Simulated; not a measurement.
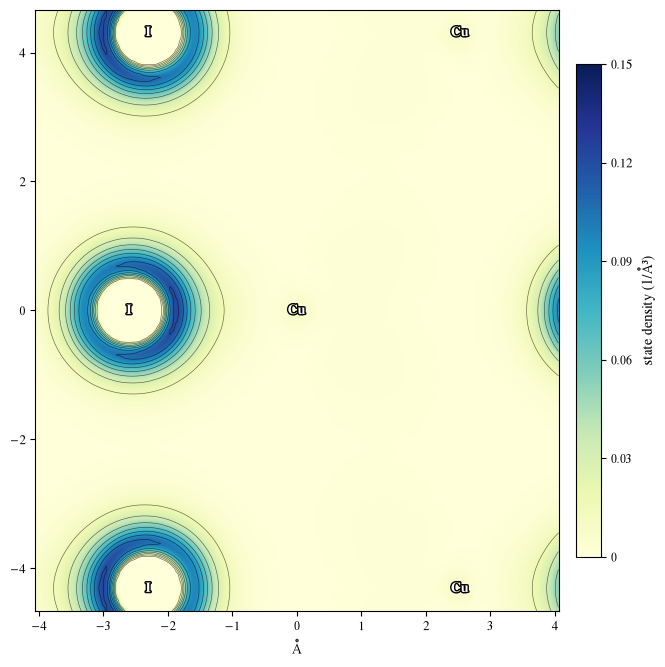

*CuI. Density of the Kohn–Sham states from −13.9 to −13.1 eV about the valence-band maximum (a separate group of bands (semicore or deep states)), scaled to one electron a cell: a map on the (101) plane of the conventional cell.*

Space group Cmcm. Spin-orbit coupling, left out here, splits and shifts the levels of such heavy elements, by tenths of an eV up to several eV. The cell comes from a database of computed structures, not from a measurement.

The calculation used an electronic-structure code, DFT PBE, scalar-relativistic, plane waves, PAW.

In a PAW calculation such maps are meaningful between the atoms, not at the nuclei.

Question: Describe these states.

Answer: Projected on a minimal set of atomic orbitals (Löwdin), they are I 5s (90 %).
In space (atomic cells sized by Bader volumes) the density divides as I about 95 % and Cu little.
It nearly vanishes midway along the shortest Cu–Cu contact.
The group holds 4 electrons when full, in the cell of the calculation (4 atoms).

Cost: of two timed runs behind this (inputs of 4 atoms), the shorter took 47 s of wall time and the longer 1.8 min, on one thread of Arm Neoverse N1. The hosts were shared with other jobs. The program was a development build.
